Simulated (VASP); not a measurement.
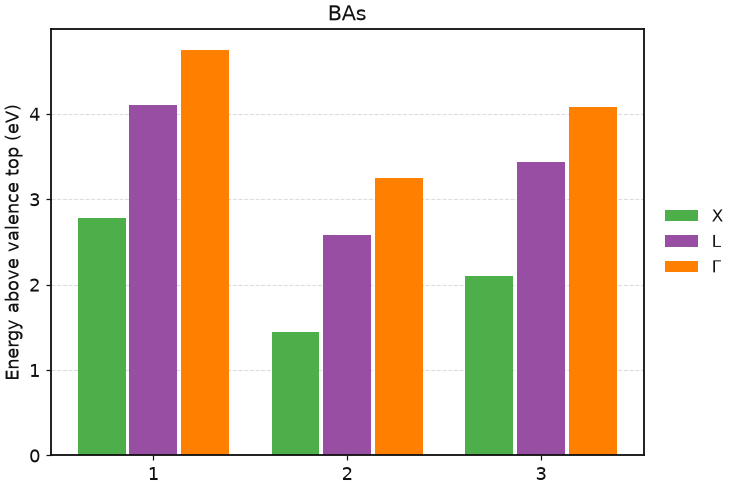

Lowest conduction level at each named k point, counted from the valence-band top at Γ, by several methods on one cell of zincblende BAs, space group F-43m (No. 216), 2 atoms in the primitive cell; cubic a = 4.809 Å. All runs are without spin-orbit coupling and carry no moments. The smallest gap lies off these points.

Which column is which method? They are HSE06, PBE and PBE0.

Answer. 1 is PBE0; 2 is PBE; 3 is HSE06.

| method | program | X (eV) | L (eV) | Γ (eV) |
| --- | --- | --- | --- | --- |
| PBE | VASP | 1.45 | 2.58 | 3.25 |
| HSE06 | VASP | 2.10 | 3.43 | 4.08 |
| PBE0 | VASP | 2.78 | 4.10 | 4.75 |

Does PBE0 shift these levels rigidly from PBE?

Answer. The shifts are +1.33 eV at X, +1.52 eV at L and +1.50 eV at Γ: a spread of 0.20 eV on a mean of 1.45 eV, so one shift describes them only roughly.

Settings. PBE: VASP PAW PBE potentials, release 64 (B, As), 10×10×10 k mesh, 520 eV cutoff, Gaussian smearing of 0.02 eV (VASP 6.6.1). HSE06: VASP PAW PBE potentials, release 64 (B, As), 8×8×8 k mesh, 520 eV cutoff, Gaussian smearing of 0.02 eV (VASP). PBE0: VASP PAW PBE potentials, release 64 (B, As), 8×8×8 k mesh, 520 eV cutoff, Gaussian smearing of 0.02 eV (VASP).

Spin-orbit coupling is left out, which matters for As. HSE06 and PBE0: the PAW data sets were made with another functional. LDA, GGA and most meta-GGA functionals understate gaps. PBE: the cell was derived from a database entry in an earlier step, so it needn't be the measured one. Over all k points computed the smallest gap is 1.20 eV in PBE, 1.86 eV in HSE06 and 2.53 eV in PBE0.

Wall-clock times with 2 atoms in the input: PBE single point, 17 s on one MPI rank of AMD EPYC 7R13 (Zen 3); PBE0 single point, 15 min on one MPI rank of Intel Xeon 6975P-C (Granite Rapids); HSE06 single point, 15 min on one MPI rank of Intel Xeon 6975P-C (Granite Rapids). Launch command: `mpirun -np 1 vasp_std > vasp.out`. The times give a sense of scale, and aren't a controlled comparison. The hosts were shared, so the times are rough.
